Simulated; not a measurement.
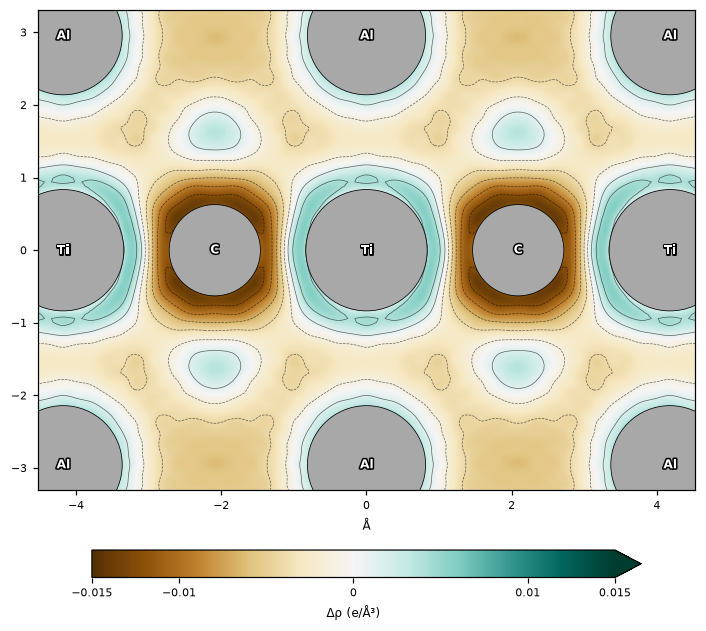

Ti3AlC. Difference of the valence pseudo-densities of two functionals at the same geometry, on the (101) plane of the calculation cell: one of PBE and r2SCAN less the other.

Both computed with an electronic-structure code (plane waves, PAW), on the same k-point mesh. Grey discs cover the atomic cores.

```xyz
5
Lattice="4.1789 0.0000 0.0000 0.0000 4.1789 0.0000 0.0000 0.0000 4.1789" Properties=species:S:1:pos:R:3 pbc="T T T"
Ti    2.0894    2.0894    0.0000
Ti    2.0894    0.0000    2.0894
Ti    0.0000    2.0894    2.0894
Al    0.0000    0.0000    0.0000
C     2.0894    2.0894    2.0894
```

**Which was subtracted from which, and what does the map show?**

It is PBE less r2SCAN. Against r2SCAN, PBE gives less density around C (−0.012 e/Å³ on average at 0.8 Å from the nucleus) and less density in the space between the atoms (−0.004 e/Å³ on average).

Wall-clock times with 5 atoms in the input: PBE single point, 35 s; r2SCAN single point, 44 s. They ran on one thread of Intel Xeon 6975P-C (Granite Rapids). Each time covers all that its run computed. The hosts were shared, so the times are rough. The program was a development build.
